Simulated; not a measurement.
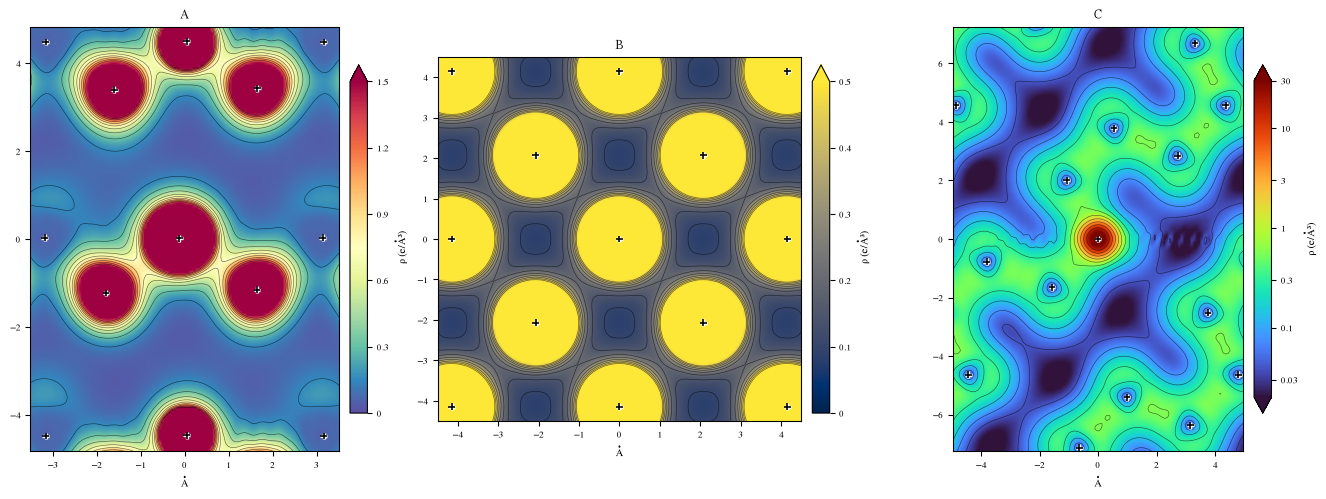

The valence pseudo-density of 3 systems, each on a plane through atoms (crosses mark nuclei in the plane).

The calculation used DFT PBE, scalar-relativistic, plane waves, PAW.

System 1: Ag, the (100) plane of the conventional cell. Space group Fm-3m; computed without spin polarisation.

```
Ag
1.0
     4.14718    0.00000    0.00000
     0.00000    4.14718    0.00000
     0.00000    0.00000    4.14718
Ag
4
Direct
  0.00000 0.00000 0.00000
  0.50000 0.50000 0.00000
  0.50000 0.00000 0.50000
  0.00000 0.50000 0.50000
```

System 2: CoSi$_{35}$ (cell charge +1, with a compensating background) (cell with a defect), the (101̄) plane of the calculation cell. The program warned that a starting moment wasn't kept; spin-polarised, but the moments vanished.

```xyz
36
Lattice="-5.7769 3.3353 -6.3650 5.7769 3.3353 -6.3650 0.0000 -6.6706 -6.3650" Properties=species:S:1:pos:R:3 pbc="T T T"
Co   -1.9278   -1.1111   -6.0139
Si   -3.8650    2.2112   -5.9555
Si    1.9183   -1.0946   -5.9554
Si    0.0034    2.2406  -12.3205
Si    0.0096    2.2112   -5.9553
Si   -0.0191   -4.4502   -5.9554
Si   -1.9278   -1.1112  -12.3254
Si    3.8492    2.2241   -5.9615
Si    1.9405   -1.1150  -12.3205
Si   -0.0115   -2.2177   -2.8233
Si   -1.9276    1.1013   -2.8232
Si   -1.9277    1.0988   -9.1247
Si    1.9330    1.1177   -9.1882
Si    1.9291    1.1154   -2.7790
Si   -3.8418   -2.2165   -9.1247
Si   -0.0137   -2.2165   -9.1246
Si   -0.0075    4.4507   -9.1440
Si    3.8492   -2.2295   -9.1440
Si    3.8492    2.2239  -10.0963
Si    1.9168   -1.1077  -16.3034
Si   -3.8467    2.2281   -9.9382
Si   -0.0087    2.2281   -9.9383
Si    0.0048   -4.4429   -9.9382
Si   -0.0024    2.2161  -16.3032
Si   -1.9278   -1.1114   -9.9521
Si   -1.9277   -1.1113  -16.3119
Si    1.9238   -1.1191   -9.9382
Si   -0.0148    4.4550  -13.1513
Si    3.8492   -2.2376  -13.1514
Si   -1.9276    1.0461   -6.7273
Si    1.9363    1.1197   -6.7863
Si   -3.8438   -2.2173  -13.1380
Si    1.9810    1.1453  -13.0924
Si   -0.0594   -2.1898   -6.7272
Si   -0.0117   -2.2174  -13.1381
Si   -1.9277    1.1014  -13.1380
```

System 3: Al$_{4}$Ga$_{2}$BiN$_{8}$ (cell with a defect), the (011) plane of the calculation cell. Spin-polarised.

```cif
data_structure
_symmetry_space_group_name_H-M 'P 1'
_symmetry_Int_Tables_number 1
_cell_length_a 6.3242
_cell_length_b 6.3242
_cell_length_c 6.3242
_cell_angle_alpha 90.224
_cell_angle_beta 119.871
_cell_angle_gamma 119.871
_cell_volume 179.20
loop_
_atom_site_label
_atom_site_type_symbol
_atom_site_fract_x
_atom_site_fract_y
_atom_site_fract_z
_atom_site_occupancy
Al1 Al 0.50344 0.49951 0.50299 1
Al2 Al 0.49656 0.99955 0.99607 1
Al3 Al 0.00347 0.99955 0.50299 1
Al4 Al 0.99653 0.49951 0.99607 1
Bi1 Bi 0.50000 0.51748 0.01748 1
Ga1 Ga 0.50000 0.99079 0.49079 1
Ga2 Ga 0.00000 0.50695 0.50695 1
N1 N 0.23999 0.36751 0.60751 1
N2 N 0.26149 0.85513 0.11662 1
N3 N 0.73851 0.85513 0.59363 1
N4 N 0.76001 0.36751 0.12752 1
N5 N 0.22266 0.36498 0.14232 1
N6 N 0.25508 0.88346 0.62837 1
N7 N 0.77734 0.91966 0.14232 1
N8 N 0.74492 0.37329 0.62837 1
```

> Which map belongs to which system?

Panel A is system 3, Al$_{4}$Ga$_{2}$BiN$_{8}$: the plane holds Al, Bi, Ga and N. Al–N (1.85 Å): ρ is about 0.75 e/Å³ halfway. Panel B is system 1, Ag: the plane holds Ag. Ag–Ag (2.93 Å): ρ is about 0.2 e/Å³ halfway. Panel C is system 2, CoSi$_{35}$: the plane holds Co and Si. Co–Si (2.28 Å): ρ at the midpoint is about 0.56 e/Å³.

Wall times: PBE cell relaxation, 13 s on one thread; PBE relaxation (2 runs, 15 to 36 atoms), 26 to 77 s each on 4 threads. They ran on various AMD EPYC and Intel Xeon processors. Launch command of the longest: `dft run input.yaml --threads 4 --pin off --max-ram 10240MiB --backend cpu --events-out ev --progress --plain --runs-dir out`. The times give a sense of scale, and aren't a controlled comparison. The hosts were shared, and the program was a development build.
